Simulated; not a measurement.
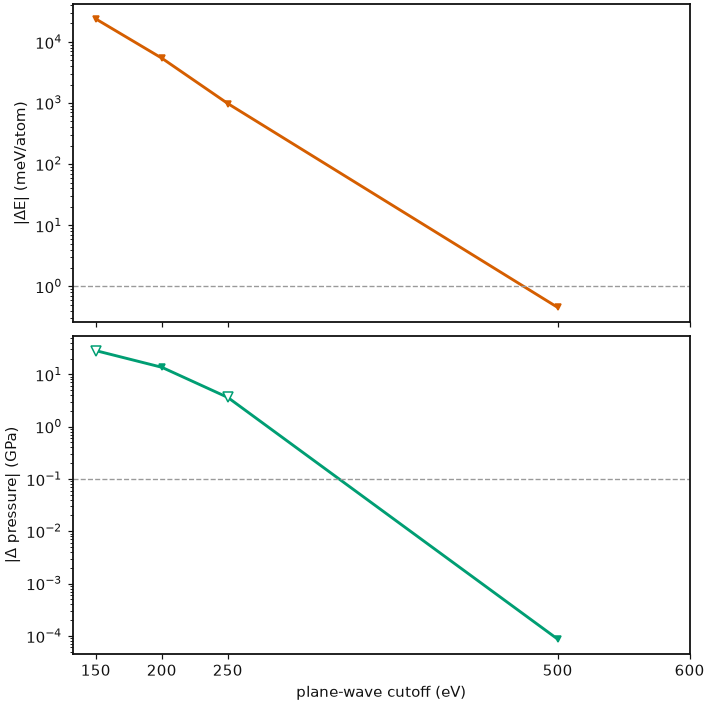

Scan of the plane-wave cutoff (density cutoff scaled with it).
Ti (Fm-3m, 1 atom in the cell); DFT, PBE, PAW with the program's default frozen-core files, scalar-relativistic; 14×14×14 k-mesh, Fermi–Dirac smearing of 0.05 eV.
ΔE is the free energy less its value at the largest setting, 600 eV.
Dashed lines or grey bands mark the tolerance: 1 meV/atom and 0.1 GPa.
On logarithmic panels, open markers lie below the reference value and filled ones above.
The pressure holds the program's Pulay correction for the finite basis; without it, low cutoffs would be much further off.

From which setting is the free energy converged to 1 meV/atom?

Answer. The free energy is within 1 meV/atom of the largest setting's value from 500 eV on. It is off by 24000 meV/atom at 150 eV, 5400 meV/atom at 200 eV and 980 meV/atom at 250 eV (always above it). The smaller bases give higher energies, which fall towards the limit as the basis grows.

And the pressure, to 0.1 GPa?

Answer. The pressure is within 0.1 GPa of the largest setting's value from 500 eV on. It is off by 28 GPa at 150 eV, 14 GPa at 200 eV and 3.6 GPa at 250 eV.

Run times: 5 timed runs behind this took 0.87 to 1.4 s of wall time each (median 1.1 s), on one thread (processor not recorded). The program was a development build.
